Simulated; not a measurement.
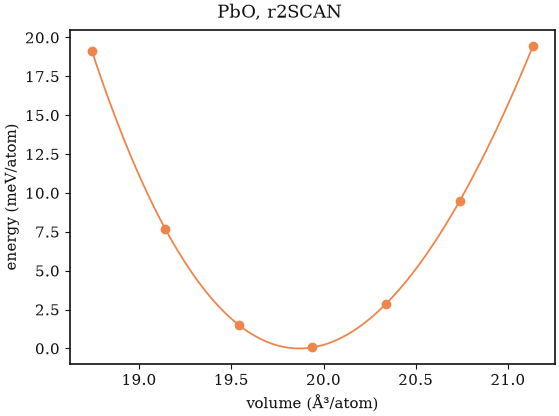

The picture above shows the energy against volume for PbO, space group P4/nmm (No. 129).

Structure:
```
CELL_PARAMETERS angstrom
3.99000 0.00000 0.00000
0.00000 3.99000 0.00000
0.00000 0.00000 5.01000
ATOMIC_POSITIONS crystal
Pb 0.50000 0.00000 0.76000
Pb 0.00000 0.50000 0.24000
O 0.50000 0.50000 0.00000
O 0.00000 0.00000 0.00000
```

Method: plane-wave DFT, no spin polarisation; energies at scaled volumes of the given cell, shape and fractions fixed, counted from the fit's minimum, third-order Birch-Murnaghan fit. Level: r2SCAN.

```csv
setting,value
k mesh,7×7×6
occupations,Fermi–Dirac
smearing width,0.05 eV
potentials,built-in PAW
wave cutoff,500 eV
density cutoff,2000 eV
```

This calculation gives: equilibrium volume 19.87 Å³/atom and bulk modulus 86.5 GPa.

Now the level changes from r2SCAN to PBE. The second calculation uses wave cutoff 420.0 eV. What happens?

The equilibrium volume rises from 19.87 to 20.69 Å³/atom (+4.1 %) and the bulk modulus falls from 86.5 to 74.3 GPa (−14 %).

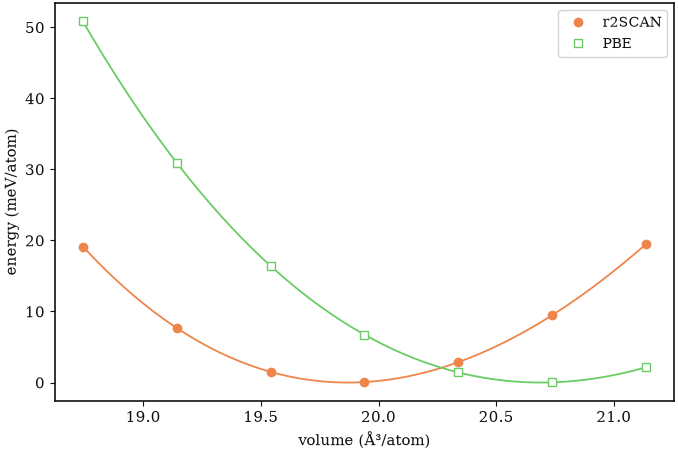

The two results together.

For both, limits of the calculation: spin-orbit coupling left out, heavy elements; the atomic fractions, and in a volume scan the shape, are frozen while scaling, which makes layered, chain and framework solids too stiff.

V0 and the bulk modulus come from third-order Birch–Murnaghan fits.

Wall-clock times with 4 atoms in the input: PBE single point (7 runs), 1.4 to 1.9 s each; r2SCAN single point (7 runs), 3.3 to 4.2 s each; PBE equation of state, 11 s; r2SCAN equation of state, 25 s. They ran on 2 threads of Intel Xeon Platinum 8488C (Sapphire Rapids). This isn't a like-for-like benchmark. The hosts were shared, and the program was a development build.
